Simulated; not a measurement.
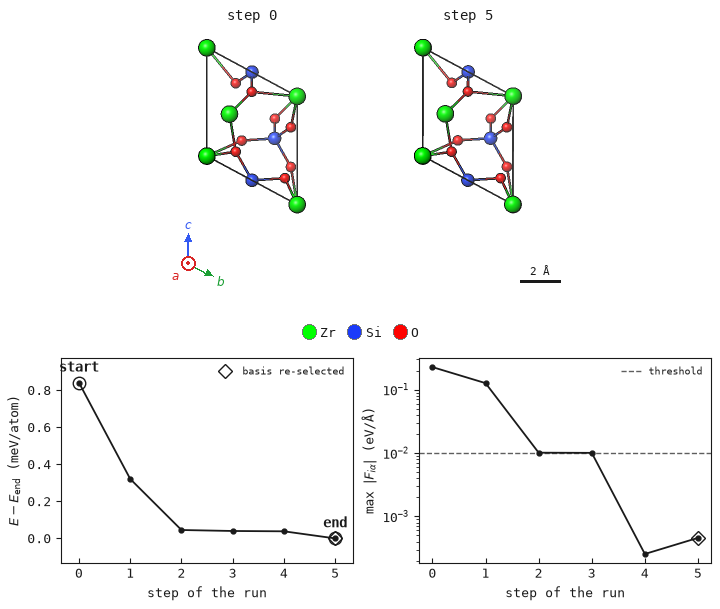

First and last geometry of a relaxation of a crystal of ZrSiO4 (set up in I4_1/amd), with the history of the run. The picture is a ball-and-stick view of the cell of the calculation, seen along the a axis.

Case: volume × 1.03, shape and atoms relaxed.

Method: DFT PBE, scalar-relativistic, plane waves, PAW. Set-up: plane-wave cutoff 420 eV; k-point mesh 6 × 6 × 6; occupations gaussian; smearing width 0.02 eV; no spin polarisation; cell relaxed at fixed volume; force threshold 0.01 eV/Å; at most 30 steps.

Q: Did the run converge, and what did it change?

A: It converged. The largest moves relative to the cell, 0.011 Å, are those of O atoms. Zr and Si stay in place. The drawn cell changes at constant volume: a = b = c 5.656 → 5.658 Å (0.0 %), α 106.8° → 106.6°, β 106.8° → 106.6°, γ 114.9° → 115.3°. Near-neighbour distances that change, for instance: O–Zr 2.306 → 2.291 Å, O–Zr 2.174 → 2.187 Å, O–Si 1.655 → 1.649 Å. The space group stays I4_1/amd (No. 141). The energy falls by 0.8 meV per atom in 4 accepted moves (5 points after the start). The largest force component goes from 0.23 to 0.00046 eV/Å. The pressure goes from −6.26 to −5.48 GPa. At 1 point the geometry stayed and the basis and grid were re-selected for the new cell (energy shift of less than 0.05 meV per atom at most each time). The run took 12 s on 2 threads of AMD EPYC 9B45 (Zen 5) (shared host), peak memory 0.59 GiB.
